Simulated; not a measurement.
Input file:

```
crystal:
  lattice:
    - [3.7500238339, 0.0, 0.0]
    - [-1.8750119169, 3.2476159049, 0.0]
    - [0.0, 0.0, 6.2348208942]
  atoms:
    - { symbol: Zr, position: [0.0, 0.0, 0.01250955] }
    - { symbol: Se, position: [0.6666666667, 0.3333333333, 0.75337843] }
    - { symbol: S, position: [0.3333333333, 0.6666666667, 0.23411203] }
hamiltonian:
  xc: rpbe
  pseudopotentials: { kind: paw }
kpoints:
  mp_grid: { grid: [8, 8, 5] }
scf:
  occupations: { method: tetrahedron }
output:
  forces: true
  stress: true
  write_density: true
  write_potential: true
  elf: true
  volumetric_format: npy
```

Command:

```sh
dft run input.yaml --threads 2 --pin off --max-ram 5632MiB --backend cpu --events-out ev --progress --plain --runs-dir out
```

Below, planes, directions and counts refer to the conventional cell (a = 3.75 Å, b = 3.75 Å, c = 6.23 Å, α = 90.00°, β = 90.00°, γ = 120.00°).

Space group P3m1; a structure from a database of computed crystals, not necessarily the ambient phase; computed pressure about 3 GPa in this cell.

All numbers below come from Kohn-Sham DFT of a periodic cell, RPBE, built-in PAW.

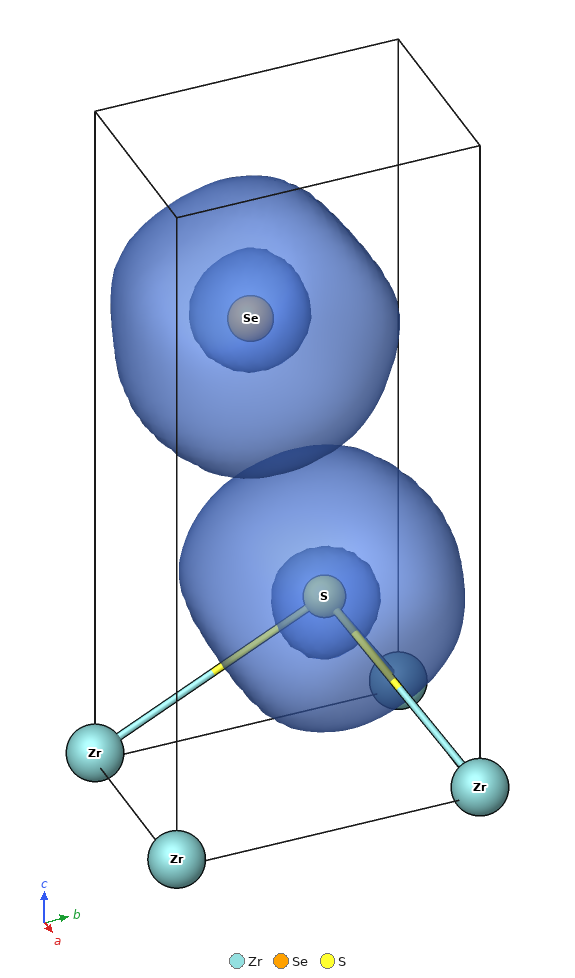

ZrSeS. Isosurface of the ELF at 0.65 (blue), seen slightly off an axis. Only the valence region is drawn (cores and ρ < 0.01 e/Å³ removed). Sticks mark near contacts.

Core electrons are frozen (PAW), and the valence fields are smoothed inside the atomic spheres.

Where are the electrons localised?

Answer. The surface consists of one region wrapped around S (its valence shell) and one region wrapped around Se (its valence shell), counted in one cell of 3 atoms. Regions shared between cells count once. Along the contacts the grid gives the following. Zr–S (2.57 Å): the ELF peaks at about 0.85 in the valence shell of S, 0.8 Å from its nucleus, and is about 0.40 at the midpoint. Zr–Se (2.70 Å): the ELF is about 0.45 at the midpoint.
